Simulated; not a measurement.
## Single-point calculation, with input and output: TiO₂ (part 1 of 3)

System: TiO₂ (slab, 42 atoms in the cell).
Method: DFT PBEsol, scalar-relativistic, plane waves, PAW, no spin polarisation.

The structure derives from an entry of the Crystallography Open Database. It belongs to a series of runs on one base structure; here: repeats removed: -2.

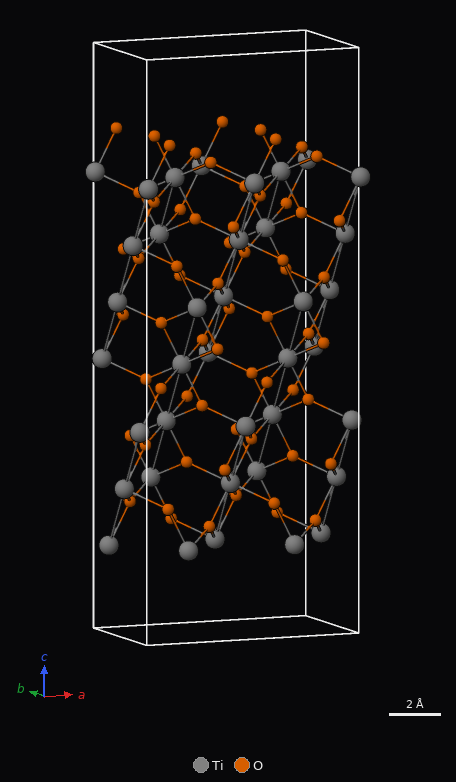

**Figure 1.** The input geometry (ball-and-stick view of the 2 × 1 repeat of the cell, with the vacuum cut short, seen slightly off an axis). An atom can appear more than once, as a periodic image.

**Key numbers**

```csv
quantity,value
outcome,converged
electrons treated,336
free energy,−50376.1297 eV
"work function, top face",9.49 eV
"work function, bottom face",4.32 eV
Fermi energy,2.427 eV
gap on the k-point mesh,none (metallic)
work function (upper face),9.49 eV
largest force (length of the vector),3.196 eV/Å
hardware,"4 threads of Intel Xeon (Granite Rapids), 32 GiB of memory available, shared host"
wall time,73 s (CPU time 4.6 min)
peak memory,3.8 GiB
```

Warnings of the run: the exchange-correlation potential is rough where the density is thin.

**Input**
```yaml
crystal:
  lattice:
    - [4.5912476253, 0.0, 0.0]
    - [0.0, 5.451352172, 0.0]
    - [0.0, 0.0, 31.5734210842]
  atoms:
    - { symbol: Ti, position: [0.0, 0.7093375562, 0.2375415695] }
    - { symbol: Ti, position: [0.5, 0.2093375562, 0.2375415695] }
    - { symbol: O, position: [0.6955612567, 0.9252873904, 0.2614088785] }
    - { symbol: O, position: [0.8044387433, 0.4252873904, 0.2614088785] }
    - { symbol: O, position: [0.1955612567, 0.7027252783, 0.2920719991] }
    - { symbol: O, position: [0.3044387433, 0.2027252783, 0.2920719991] }
    - { symbol: Ti, position: [0.0, 0.4186751125, 0.3159393081] }
    - { symbol: Ti, position: [0.5, 0.9186751125, 0.3159393081] }
    - { symbol: O, position: [0.6955612567, 0.6346249467, 0.3398066171] }
    - { symbol: O, position: [0.8044387433, 0.1346249467, 0.3398066171] }
    - { symbol: O, position: [0.1955612567, 0.4120628345, 0.3704697377] }
    - { symbol: O, position: [0.3044387433, 0.9120628345, 0.3704697377] }
    - { symbol: Ti, position: [0.0, 0.1280126687, 0.3943370467] }
    - { symbol: Ti, position: [0.5, 0.6280126687, 0.3943370467] }
    - { symbol: O, position: [0.6955612567, 0.3439625029, 0.4182043557] }
    - { symbol: O, position: [0.8044387433, 0.8439625029, 0.4182043557] }
    - { symbol: O, position: [0.1955612567, 0.1214003908, 0.4488674762] }
    - { symbol: O, position: [0.3044387433, 0.6214003908, 0.4488674762] }
    - { symbol: Ti, position: [0.0, 0.837350225, 0.4727347852] }
    - { symbol: Ti, position: [0.5, 0.337350225, 0.4727347852] }
    - { symbol: O, position: [0.6955612567, 0.0533000592, 0.4966020942] }
    - { symbol: O, position: [0.8044387433, 0.5533000592, 0.4966020942] }
    - { symbol: O, position: [0.1955612567, 0.830737947, 0.5272652148] }
    - { symbol: O, position: [0.3044387433, 0.330737947, 0.5272652148] }
    - { symbol: Ti, position: [0.0, 0.5466877812, 0.5511325238] }
    - { symbol: Ti, position: [0.5, 0.0466877812, 0.5511325238] }
    - { symbol: O, position: [0.6955612567, 0.7626376154, 0.5749998328] }
    - { symbol: O, position: [0.8044387433, 0.2626376154, 0.5749998328] }
    - { symbol: O, position: [0.1955612567, 0.5400755033, 0.6056629533] }
    - { symbol: O, position: [0.3044387433, 0.0400755033, 0.6056629533] }
    - { symbol: Ti, position: [0.0, 0.2560253375, 0.6295302623] }
    - { symbol: Ti, position: [0.5, 0.7560253375, 0.6295302623] }
    - { symbol: O, position: [0.6955612567, 0.4719751717, 0.6533975713] }
    - { symbol: O, position: [0.8044387433, 0.9719751717, 0.6533975713] }
    - { symbol: O, position: [0.1955612567, 0.2494130595, 0.6840606919] }
    - { symbol: O, position: [0.3044387433, 0.7494130595, 0.6840606919] }
    - { symbol: Ti, position: [0.0, 0.9653628937, 0.7079280009] }
    - { symbol: Ti, position: [0.5, 0.4653628937, 0.7079280009] }
    - { symbol: O, position: [0.6955612567, 0.1813127279, 0.7317953099] }
    - { symbol: O, position: [0.8044387433, 0.6813127279, 0.7317953099] }
    - { symbol: O, position: [0.1955612567, 0.9587506158, 0.7624584305] }
    - { symbol: O, position: [0.3044387433, 0.4587506158, 0.7624584305] }
basis:
  ecutwfc: 420
kpoints:
  mp_grid: { grid: [6, 5, 1] }
hamiltonian:
  xc: pbesol
scf:
  occupations: { method: gaussian, width: 0.05 }
output:
  forces: true
  stress: true
  eigenvalues: true
  write_density: true
  write_potential: true
  elf: true
  volumetric_format: npy
efield:
  axis: 3
  dipole_correction: true
  ramp_width: 0.04
```

Command:
```bash
dft run input.yaml --threads 4 --pin off --max-ram 10240MiB --backend cpu --events-out ev --progress --plain --runs-dir out
```

**The program's output**
```
Engine: dft, x86_64-unknown-linux-gnu
Pseudopotentials: kind: paw
Pseudopotential: Ti, paw, valence charge 12, recommended cutoff 420 eV (normal), Ti.paw
Pseudopotential: O, paw, valence charge 6, recommended cutoff 420 eV (normal), O.paw
Functional definition: PBEsol
  exchange = pbesol_x
  correlation = pbesol_c
Crystal: 42 atoms, lattice volume = 790.236 Å³
Basis set: ecut = 420 eV, 15409 PW (Γ), exchange–correlation on 64×80×432 points (8 copies of the dense FFT grid, shifted against one another)
Bands: 210, of which v1, the nominal top of the filled ones, is band 168 counted from 1 (167 counted from 0)
Symmetry: 2 space group operations
Space group: Pc (ITA 7), of the structure as read, at distance tolerance 9.2e-5 Å
k-points: 12 of 30 (time reversal used)
Non-local potential: Ti, projectors of the file, l = 0: 3, l = 1: 2, l = 2: 3, l = 3: 1
Non-local potential: O, projectors of the file, l = 0: 2, l = 1: 2, l = 2: 1
PAW form: soft (Blöchl's): semilocal exchange-correlation on the pseudo side does not see the compensation charge
PAW frozen core: Ti, regenerated for the run's functional, and the local potential with it (the file was generated under x = pbe(κ = 0.804, μ = 0.2195149727645171), c = pbe(β = 0.06672455060314922))
PAW frozen core: O, regenerated for the run's functional, and the local potential with it (the file was generated under x = pbe(κ = 0.804, μ = 0.2195149727645171), c = pbe(β = 0.06672455060314922))
PAW one-centre angular grid: Ti, 590 points (default); XC on 64 Gauss nodes
PAW one-centre angular grid: O, 110 points (default); XC on 64 Gauss nodes
Initial density: superposition of atomic densities (neutral atoms: chi_scale 0, normalization atom), corrected by the library's trained network
Initial wavefunctions: pseudopotential atomic-orbital guess
Functional: x = pbesol(κ = 0.804, μ = 0.12345679012345678), c = pbesol(β = 0.046)
SCF iter   1: F=—  HF=-50377.084914 eV  |F-HF|=—  |Δ(HF+E_count)|=         —  Δρ=4.06e-2  dr2=1.37e2  ethr=1.77e-3  p=-0.839 e·Å  D=-1.92e-1 V/Å  ΔV_dip=6.07 eV  dr2_dipole=1.54e2  V_vac-E_F(+/−)=9.69/3.63 eV  ⟨swp⟩=6.8  Hψ=10595  notcnv=0  defer=82
efield: sawtooth ramp at fractional position 0.9800 (placed from the atoms, in the widest stretch of the axis that holds none; the zero of the levels goes with the place), width 0.0400; the density the first Hamiltonian is built on has a dipole p = -0.839 e·Å; the dipole correction subtracts the counter field D = -1.92e-1 V/Å, which shifts the + side's vacuum level by +6.07 eV against the − side's; the planar-averaged density in the ramp window peaks in size at 1.1e-4 e/Å³
preconditioner: auto → LDOS  [metal: Δε(μ)=0.020 eV  Ē_g=8.791 eV  σ=0.050 eV  W_gap=0.22  n_scr=172 (ndim 8)  ℏωp=19.8 eV  f_vac=0.402  D(μ)=21.01/eV (n_scr^D=146)  β→1.0]
SCF iter   2: F=—  HF=-50378.678265 eV  |F-HF|=—  |Δ(HF+E_count)|=    1.59e0  Δρ=5.69e-2  dr2=2.05e2  ethr=1.77e-3  p=-0.656 e·Å  D=-1.50e-1 V/Å  ΔV_dip=4.75 eV  dr2_dipole=2.23e2  V_vac-E_F(+/−)=9.24/4.49 eV  ⟨swp⟩=2.1  Hψ=4323  notcnv=0  defer=395
SCF iter   3: F=—  HF=-50376.885639 eV  |F-HF|=—  |Δ(HF+E_count)|=    1.79e0  Δρ=3.82e-2  dr2=9.95e1  ethr=1.77e-3  p=-0.692 e·Å  D=-1.59e-1 V/Å  ΔV_dip=5.01 eV  dr2_dipole=1.08e2  V_vac-E_F(+/−)=9.33/4.33 eV  ⟨swp⟩=2.0  Hψ=3099  notcnv=0  defer=395
SCF iter   4: F=—  HF=-50376.204710 eV  |F-HF|=—  |Δ(HF+E_count)|=   6.81e-1  Δρ=1.24e-2  dr2=7.39e0  ethr=1.77e-3  p=-0.751 e·Å  D=-1.72e-1 V/Å  ΔV_dip=5.43 eV  dr2_dipole=8.34e0  V_vac-E_F(+/−)=9.46/4.04 eV  ⟨swp⟩=2.0  Hψ=2951  notcnv=0  defer=389
SCF iter   5: F=—  HF=-50376.156671 eV  |F-HF|=—  |Δ(HF+E_count)|=   4.80e-2  Δρ=4.27e-3  dr2=7.19e-1  ethr=1.77e-3  p=-0.732 e·Å  D=-1.68e-1 V/Å  ΔV_dip=5.29 eV  dr2_dipole=7.37e-1  V_vac-E_F(+/−)=9.47/4.18 eV  ⟨swp⟩=1.1  Hψ=2313  notcnv=0  defer=387
SCF iter   6: F=—  HF=-50376.133348 eV  |F-HF|=—  |Δ(HF+E_count)|=   2.33e-2  Δρ=3.01e-3  dr2=9.82e-2  ethr=2.14e-4  p=-0.717 e·Å  D=-1.64e-1 V/Å  ΔV_dip=5.18 eV  dr2_dipole=3.77e-2  V_vac-E_F(+/−)=9.49/4.30 eV  ⟨swp⟩=2.2  Hψ=3173  notcnv=0  defer=408
SCF iter   7: F=—  HF=-50376.129572 eV  |F-HF|=—  |Δ(HF+E_count)|=   3.78e-3  Δρ=2.26e-3  dr2=1.01e-1  ethr=2.92e-5  p=-0.711 e·Å  D=-1.63e-1 V/Å  ΔV_dip=5.14 eV  dr2_dipole=8.97e-2  V_vac-E_F(+/−)=9.49/4.35 eV  ⟨swp⟩=2.0  Hψ=3378  notcnv=0  defer=408
SCF iter   8: F=—  HF=-50376.128660 eV  |F-HF|=—  |Δ(HF+E_count)|=   9.13e-4  Δρ=1.57e-3  dr2=2.73e-2  ethr=2.92e-5  p=-0.714 e·Å  D=-1.64e-1 V/Å  ΔV_dip=5.16 eV  dr2_dipole=6.01e-4  V_vac-E_F(+/−)=9.48/4.32 eV  ⟨swp⟩=2.0  Hψ=2922  notcnv=0  defer=408
SCF iter   9: F=—  HF=-50376.128621 eV  |F-HF|=—  |Δ(HF+E_count)|=   3.91e-5  Δρ=1.32e-3  dr2=3.09e-2  ethr=8.14e-6  p=-0.716 e·Å  D=-1.64e-1 V/Å  ΔV_dip=5.17 eV  dr2_dipole=1.26e-2  V_vac-E_F(+/−)=9.48/4.31 eV  ⟨swp⟩=2.0  Hψ=3305  notcnv=0  defer=408
SCF iter  10: F=—  HF=-50376.128447 eV  |F-HF|=—  |Δ(HF+E_count)|=   1.73e-4  Δρ=1.12e-3  dr2=1.58e-2  ethr=8.14e-6  p=-0.715 e·Å  D=-1.64e-1 V/Å  ΔV_dip=5.17 eV  dr2_dipole=1.89e-3  V_vac-E_F(+/−)=9.48/4.31 eV  ⟨swp⟩=1.2  Hψ=2214  notcnv=0  defer=408
SCF iter  11: F=—  HF=-50376.128651 eV  |F-HF|=—  |Δ(HF+E_count)|=   2.04e-4  Δρ=8.59e-4  dr2=7.96e-3  ethr=4.70e-6  p=-0.714 e·Å  D=-1.63e-1 V/Å  ΔV_dip=5.16 eV  dr2_dipole=6.84e-4  V_vac-E_F(+/−)=9.48/4.32 eV  ⟨swp⟩=1.1  Hψ=2184  notcnv=0  defer=402
SCF iter  12: F=—  HF=-50376.129176 eV  |F-HF|=—  |Δ(HF+E_count)|=   5.24e-4  Δρ=4.82e-4  dr2=2.62e-3  ethr=2.37e-6  p=-0.715 e·Å  D=-1.64e-1 V/Å  ΔV_dip=5.17 eV  dr2_dipole=5.55e-5  V_vac-E_F(+/−)=9.48/4.31 eV  ⟨swp⟩=1.3  Hψ=2386  notcnv=0  defer=402
SCF iter  13: F=—  HF=-50376.129469 eV  |F-HF|=—  |Δ(HF+E_count)|=   2.94e-4  Δρ=1.95e-4  dr2=4.09e-4  ethr=7.81e-7  p=-0.716 e·Å  D=-1.64e-1 V/Å  ΔV_dip=5.17 eV  dr2_dipole=1.24e-5  V_vac-E_F(+/−)=9.49/4.31 eV  ⟨swp⟩=2.0  Hψ=2245  notcnv=0  defer=402
SCF iter  14: F=—  HF=-50376.129552 eV  |F-HF|=—  |Δ(HF+E_count)|=   8.23e-5  Δρ=8.11e-5  dr2=8.57e-5  ethr=1.22e-7  p=-0.716 e·Å  D=-1.64e-1 V/Å  ΔV_dip=5.18 eV  dr2_dipole=2.41e-5  V_vac-E_F(+/−)=9.49/4.31 eV  ⟨swp⟩=2.0  Hψ=2938  notcnv=0  defer=402
SCF iter  15: F=—  HF=-50376.129706 eV  |F-HF|=—  |Δ(HF+E_count)|=   1.54e-4  Δρ=5.57e-5  dr2=3.33e-5  ethr=2.55e-8  p=-0.716 e·Å  D=-1.64e-1 V/Å  ΔV_dip=5.17 eV  dr2_dipole=8.22e-7  V_vac-E_F(+/−)=9.49/4.32 eV  ⟨swp⟩=2.0  Hψ=3234  notcnv=0  defer=402
SCF iter  16: F=—  HF=-50376.129712 eV  |F-HF|=—  |Δ(HF+E_count)|=   6.09e-6  Δρ=3.70e-5  dr2=2.06e-5  ethr=9.91e-9  p=-0.715 e·Å  D=-1.64e-1 V/Å  ΔV_dip=5.17 eV  dr2_dipole=2.15e-8  V_vac-E_F(+/−)=9.49/4.32 eV  ⟨swp⟩=2.1  Hψ=3049  notcnv=0  defer=402
SCF iter  17: F=—  HF=-50376.129713 eV  |F-HF|=—  |Δ(HF+E_count)|=   7.77e-7  Δρ=2.80e-5  dr2=1.17e-5  ethr=6.13e-9  p=-0.715 e·Å  D=-1.64e-1 V/Å  ΔV_dip=5.17 eV  dr2_dipole=5.22e-9  V_vac-E_F(+/−)=9.49/4.32 eV  ⟨swp⟩=2.2  Hψ=2959  notcnv=0  defer=402
SCF iter  18: F=—  HF=-50376.129713 eV  |F-HF|=—  |Δ(HF+E_count)|=   1.46e-7  Δρ=1.97e-5  dr2=5.52e-6  ethr=3.47e-9  p=-0.715 e·Å  D=-1.64e-1 V/Å  ΔV_dip=5.17 eV  dr2_dipole=4.46e-7  V_vac-E_F(+/−)=9.49/4.32 eV  ⟨swp⟩=2.0  Hψ=2937  notcnv=0  defer=402
SCF iter  19: F=—  HF=-50376.129714 eV  |F-HF|=—  |Δ(HF+E_count)|=   1.60e-6  Δρ=1.28e-5  dr2=2.36e-6  ethr=1.64e-9  p=-0.715 e·Å  D=-1.64e-1 V/Å  ΔV_dip=5.17 eV  dr2_dipole=4.57e-7  V_vac-E_F(+/−)=9.49/4.32 eV  ⟨swp⟩=2.0  Hψ=2553  notcnv=0  defer=402
SCF iter  20: F=—  HF=-50376.129716 eV  |F-HF|=—  |Δ(HF+E_count)|=   1.96e-6  Δρ=6.56e-6  dr2=5.85e-7  ethr=7.02e-10  p=-0.715 e·Å  D=-1.64e-1 V/Å  ΔV_dip=5.17 eV  dr2_dipole=2.22e-7  V_vac-E_F(+/−)=9.49/4.32 eV  ⟨swp⟩=2.0  Hψ=2693  notcnv=0  defer=402
SCF iter  21: F=—  HF=-50376.129717 eV  |F-HF|=—  |Δ(HF+E_count)|=   1.14e-6  Δρ=3.94e-6  dr2=1.71e-7  ethr=1.74e-10  p=-0.715 e·Å  D=-1.64e-1 V/Å  ΔV_dip=5.17 eV  dr2_dipole=3.13e-8  V_vac-E_F(+/−)=9.49/4.32 eV  ⟨swp⟩=2.0  Hψ=3163  notcnv=0  defer=402
SCF iter  22: F=-50376.129718 eV  HF=-50376.129717 eV  |F-HF|=2.22e-7  |Δ(HF+E_count)|=   3.29e-8  Δρ=2.45e-6  dr2=6.10e-8  ethr=2.98e-11  p=-0.715 e·Å  D=-1.64e-1 V/Å  ΔV_dip=5.17 eV  dr2_dipole=3.21e-9  V_vac-E_F(+/−)=9.49/4.32 eV  ⟨swp⟩=21.3  Hψ=20503  notcnv=0
SCF 1 converged in 22 iterations: F = -50376.129718 eV  dr2 = 6.10e-8
  greatest PAW one-centre occupation: 0.999 electrons in one spin orbital (limit 2), on the Ti atom at site 31 (counted from 0), in its partial waves of l = 0
```

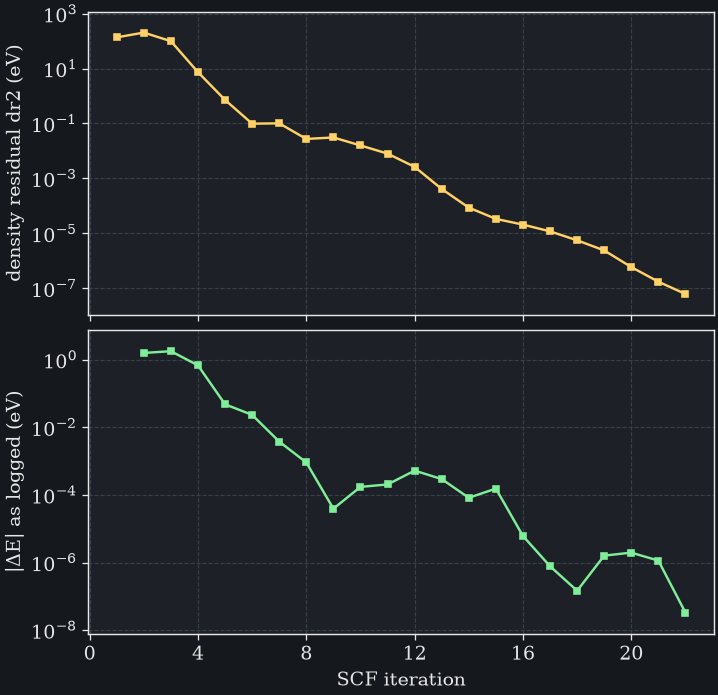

**Figure 2.** Convergence of the self-consistent field: density residual dr2 and size of the energy change against the SCF iteration. The residual falls almost steadily, with no more than small rises.

```
WARN: The output density's exchange-correlation potential varies sharply where the density is thin. Do not read a vacuum level from v_tot or v_xc, or from such a field of the output density. On a cell that repeats whose density bears no net charge and no dipole along the vacuum's axis use v_es (v_loc + v_h of the components); under efield.dipole_correction with no amplitude use v_es + v_field, which holds any external_charges[].barrier, or the levels of the report's work_function block, which leave it out; under a non-zero efield.amplitude the vacuum is tilted and has no level; on a cell that repeats and bears such a dipole with no correction it is tilted too, and efield.dipole_correction with no amplitude gives each side of its ramp a level where efield: is served; in a cell that repeats whose density bears a net charge (total_charge, or a fill off its count) it is curved and has none; of a slab under crystal.periodic whose density bears no net charge use v_es, which has a level on each side, short of where the two are joined; of another it falls or rises all the way out and has none; of a slab beside external_charges read slab_vacuum_level instead, which it has where they leave it neutral. The grid or the basis barely resolves most such structure, and the values can differ between equally converged runs; as a rule a tighter scf.convergence.dr2_threshold does not remove it. Where the density itself ripples (under the LDA too) a higher basis.ecutwfc lessens it. The files hold the spikes' plane waves up to the density's cutoff. Files: v_tot_of_output_density and the like, and their columns of v_z.tsv (output.write_potential); v_xc_of_output_density and the like, and their columns of v_comp_z.tsv (output.write_potential_components). Measured: with its Gaussian average of σ = 0.25 Å subtracted twice, the exchange-correlation potential is over 0.1 eV at 696 of the grid points where the equally averaged density (valence and model cores) is under 1e-3 e/Å³, and 0.254 eV at the most among them, at an averaged density of 7.6e-8 e/Å³. The input density's (outcome.potential() and, of a run that writes arrays, v_tot and v_xc) is over 0.1 eV, so measured, at 1062 points of its own thin density, 0.289 eV at the most. See output.write_potential in the manual, Limitations
SCF converged after 22 iterations
Free energy (F): -50376.129718 eV
Harris-Foulkes:  -50376.129717 eV  (|F-HF|=2.22e-7)
Internal energy: -50376.095393 eV  (E = F + TS)
E sigma→0 (E₀):  -50376.112555 eV
Entropy (-TS):   -0.034324 eV (-0.817 meV/atom)
Fermi energy:    2.427023 eV
Dipole field:    D = -0.163739 V/Å  (p = -0.715068 e·Å, saw-weighted, corrected)
Work function:   Φ+ = 9.4870 eV   Φ− = 4.3172 eV
Levels:          The Fermi level and band energies are counted from a zero that moves with the ramp; work functions are not
--- Per-component energies (eV) ---
  E_band       = -5216.351990
  E_kinetic    = 8673.875605
  E_local      = -456876.006850  (includes V_loc(G=0)·N_el)
  E_nonlocal   = 1416.369465
  E_hartree    = 224611.041416
  E_xc         = -3390.989590
  E_vxc        = -4315.214213  (∫ρ·V_xc dr)
  E_paw        = -18540.521531  (= ΣΔE_a)
  E_vpaw       = -3324.361362  (= ΣTr[D̂ρ^β])
  E_aug_tail   = 0.069602  (compensation charges beyond the density's cutoff)
  E_efield     = 0.058542  (sawtooth field / dipole correction)
  E_vefield    = -13.198785  (∫n·V_field dr)
  E_ewald      = 193727.068507
  E_core_change = 2.939442  (= ΣΔE_core)
  E_smearing   = -0.034324  (= −TS)
  E_closure    = -0.000000  (closes the sum)
  Σ components = -50376.129718   (vs F -50376.129718, Δ=0.00e0)
```
